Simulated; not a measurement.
# Co: single-point calculation (part 2 of 2)

Continued. System: Co (4 atoms in the cell). Method: DFT, PBE, PAW, plane waves, scalar-relativistic; cutoff 420 eV, 8×8×2 k-mesh, Fermi–Dirac smearing of 0.05 eV, non-collinear spins. The structure derives from an entry of the Crystallography Open Database. It belongs to a series of runs on one base structure; here: opposed moments ++-- along z.

Geometry of the input (Å; fractional positions):
```
2.5071  0.0000  0.0000
-1.2535  2.1712  0.0000
0.0000  0.0000  8.1372
Co 0.3333  0.6667  0.1250
Co 0.3333  0.6667  0.6250
Co 0.6667  0.3333  0.3750
Co 0.6667  0.3333  0.8750
```

Output, continued
```
--- Per-component energies (eV) ---
  E_band       = -1006.222241
  E_kinetic    = 1812.531616
  E_local      = -11441.810326  (includes V_loc(G=0)·N_el)
  E_nonlocal   = 1813.497789
  E_hartree    = 4789.340752
  E_xc         = -635.207318
  E_vxc        = -819.651533  (∫ρ·V_xc dr)
  E_paw        = -6057.395236  (= ΣΔE_a)
  E_vpaw       = -1949.489744  (= ΣTr[D̂ρ^β])
  E_aug_tail   = 0.000317  (compensation charges beyond the density's cutoff)
  E_ewald      = -10784.555534
  E_smearing   = -0.093896  (= −TS)
  E_closure    = 0.000000  (closes the sum)
  Σ components = -20503.691836   (vs F -20503.691836, Δ=0.00e0)
--- Forces (eV/Å), atoms counted from 1 ---
  atom   1  Co     0.00000000    -0.00000000     0.00000000
  atom   2  Co    -0.00000000    -0.00000000    -0.00000000
  atom   3  Co    -0.00000000     0.00000000     0.00000000
  atom   4  Co    -0.00000000     0.00000000     0.00000000
  max |Σ_I F_I| component: 4.63e-17 eV/Å
--- Stress (GPa, compression-positive) ---
      -10.187082      -0.000000       0.000000
       -0.000000     -10.187082       0.000000
        0.000000       0.000000     -10.134491
  P = ⅓ Tr σ = -10.1696 GPa (-101.696 kbar)
--- Band table (eV; the first three rows and the last of 20) ---
  k-point 0: bands = ["-77.4285", "-77.4285", "-77.4281", "-77.4281", "-76.2634", "-76.2634", "-76.2626", "-76.2626", "-40.7739", "-40.7739", "-40.7526", "-40.7526", "-40.5330", "-40.5330", "-40.5330", "-40.5330", "-40.5326", "-40.5326", "-40.5326", "-40.5326", "-39.6782", "-39.6782", "-39.6543", "-39.6543", "-39.3576", "-39.3576", "-39.3576", "-39.3576", "-39.3571", "-39.3571", "-39.3571", "-39.3571", "9.3225", "9.3225", "11.5303", "11.5303", "11.6120", "11.6120", "13.5423", "13.5423", "15.5758", "15.5758", "16.0355", "16.0355", "16.0355", "16.0355", "16.1373", "16.1373", "16.1373", "16.1373", "16.2816", "16.2816", "16.3637", "16.3637", "16.5618", "16.5618", "16.5618", "16.5618", "16.8836", "16.8836", "16.8836", "16.8836", "17.1657", "17.1657", "17.1657", "17.1657", "17.7120", "17.7120", "17.7120", "17.7120", "17.9687", "17.9687", "18.3792", "18.3792", "18.3792", "18.3792", "18.4671", "18.4671", "18.4671", "18.4671", "24.7736", "24.7736"]
  k-point 1: bands = ["-77.4283", "-77.4283", "-77.4283", "-77.4283", "-76.2630", "-76.2630", "-76.2630", "-76.2630", "-40.7633", "-40.7633", "-40.7633", "-40.7633", "-40.5328", "-40.5328", "-40.5328", "-40.5328", "-40.5328", "-40.5328", "-40.5328", "-40.5328", "-39.6661", "-39.6661", "-39.6661", "-39.6661", "-39.3573", "-39.3573", "-39.3573", "-39.3573", "-39.3573", "-39.3573", "-39.3573", "-39.3573", "9.9331", "9.9331", "9.9331", "9.9331", "13.1828", "13.1828", "13.1828", "13.1828", "16.0610", "16.0610", "16.0610", "16.0610", "16.0732", "16.0732", "16.0732", "16.0732", "16.0732", "16.0732", "16.0732", "16.0732", "16.7038", "16.7038", "16.7038", "16.7038", "16.7038", "16.7038", "16.7038", "16.7038", "16.7127", "16.7127", "16.7127", "16.7127", "17.4490", "17.4490", "17.4490", "17.4490", "17.4490", "17.4490", "17.4490", "17.4490", "18.4452", "18.4452", "18.4452", "18.4452", "18.4452", "18.4452", "18.4452", "18.4452", "27.6129", "27.6129"]
  k-point 2: bands = ["-77.4237", "-77.4237", "-77.4232", "-77.4232", "-76.2584", "-76.2584", "-76.2578", "-76.2578", "-40.7666", "-40.7666", "-40.7489", "-40.7489", "-40.5671", "-40.5671", "-40.5663", "-40.5663", "-40.5412", "-40.5412", "-40.5407", "-40.5407", "-39.6722", "-39.6722", "-39.6527", "-39.6527", "-39.3920", "-39.3920", "-39.3915", "-39.3915", "-39.3660", "-39.3660", "-39.3654", "-39.3654", "9.8595", "9.8595", "11.9983", "11.9983", "12.0585", "12.0585", "13.8683", "13.8683", "15.4715", "15.4715", "15.8517", "15.8517", "15.8686", "15.8686", "15.9279", "15.9279", "16.2067", "16.2067", "16.2621", "16.2621", "16.3785", "16.3785", "16.5637", "16.5637", "16.6525", "16.6525", "16.7537", "16.7537", "16.7572", "16.7572", "17.0584", "17.0584", "17.2181", "17.2181", "17.4111", "17.4111", "17.8133", "17.8133", "17.8508", "17.8508", "18.3242", "18.3242", "18.4759", "18.4759", "18.4997", "18.4997", "20.2491", "20.2491", "24.8503", "24.8503"]
  k-point 19: bands = ["-77.3921", "-77.3921", "-77.3921", "-77.3921", "-76.2262", "-76.2262", "-76.2262", "-76.2262", "-40.7226", "-40.7226", "-40.7226", "-40.7226", "-40.7197", "-40.7197", "-40.7197", "-40.7197", "-40.6590", "-40.6590", "-40.6590", "-40.6590", "-39.6387", "-39.6387", "-39.6387", "-39.6387", "-39.5483", "-39.5483", "-39.5483", "-39.5483", "-39.4864", "-39.4864", "-39.4864", "-39.4864", "14.3818", "14.3818", "14.3818", "14.3818", "14.8536", "14.8536", "14.8536", "14.8536", "15.0199", "15.0199", "15.0199", "15.0199", "15.1221", "15.1221", "15.1221", "15.1221", "15.7432", "15.7432", "15.7432", "15.7432", "16.4130", "16.4130", "16.4130", "16.4130", "17.1482", "17.1482", "17.1482", "17.1482", "17.8363", "17.8363", "17.8363", "17.8363", "18.1724", "18.1724", "18.1724", "18.1724", "18.4058", "18.4058", "18.4058", "18.4058", "22.3965", "22.3965", "22.3965", "22.3965", "23.0607", "23.0607", "23.0607", "23.0607", "26.0864", "26.0864"]
```

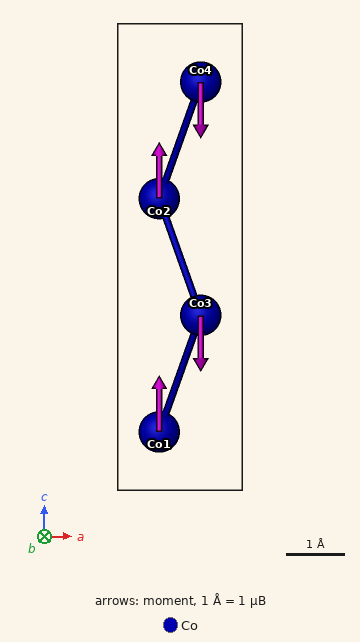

**Figure 1.** Magnetic moments of the sites as pink arrows (ball-and-stick view of the cell of the calculation, along the b axis; atoms are numbered from 1 in the order of the input); small moments hardly show. Site moments: all 4 Co atoms (0.99 μB). They are counted near the atoms and needn't add up to the moment of the cell.

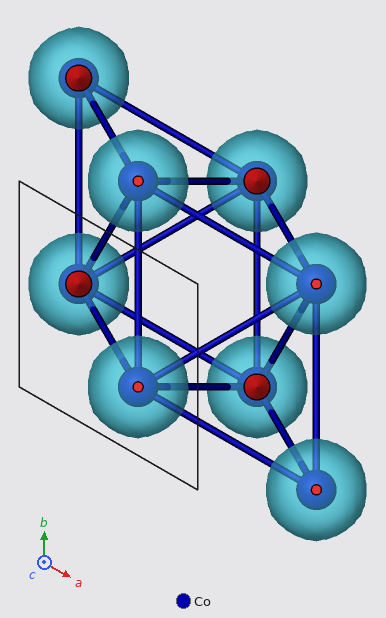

**Figure 2.** Isosurface of the size of the magnetisation density at 0.2 e/Å³ (cyan), with the spin moments of the magnetic sites as arrows; seen along the c axis. The outline is the calculation cell. Spin moments: Co 1.0 μB. The fields are those of the smooth PAW valence density.

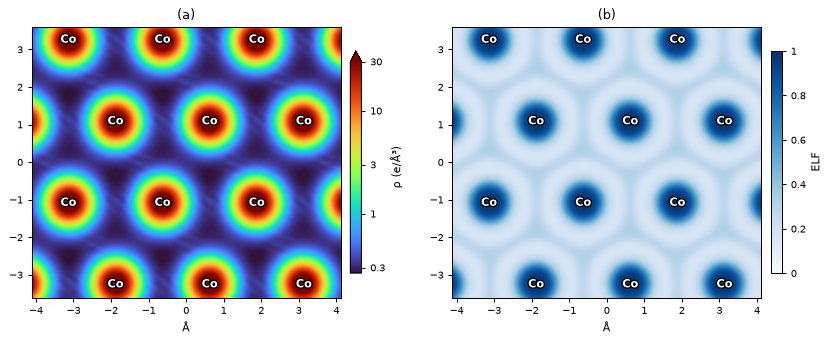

**Figure 3.** (a) valence charge density (pseudo); (b) electron localisation function on the (001) plane of the calculation cell. Atoms in the plane: Co. Co–Co (2.51 Å): the density is about 0.35 e/Å³ at the midpoint; the ELF is about 0.30 at the midpoint (no localised pair between them). Away from the nuclei the density in this plane falls to 0.26 e/Å³ at its lowest. The strong features right at Co lie inside the PAW spheres (semicore, d or f shells) and say nothing about bonding.

Key numbers

| quantity | value |
| --- | --- |
| outcome | converged |
| space group (tolerance 0.01 Å) | P6₃/mmc (194) |
| electrons treated | 68 |
| free energy | −20503.6918 eV |
| Fermi energy | 18.232 eV |
| net moment of the cell | 0.00 μB |
| integrated absolute moment | 4.06 μB |
| pressure | −10.17 GPa |
| largest force (length of the vector) | under 0.001 eV/Å |
| hardware | 4 threads of Arm Neoverse V1, 24 GiB of memory available, shared host |
| wall time | 12 s (CPU time 46 s) |
| peak memory | 0.51 GiB |

Remarks

The cell is under a tension of 10.2 GPa at this level, so it is not at its volume of zero pressure.
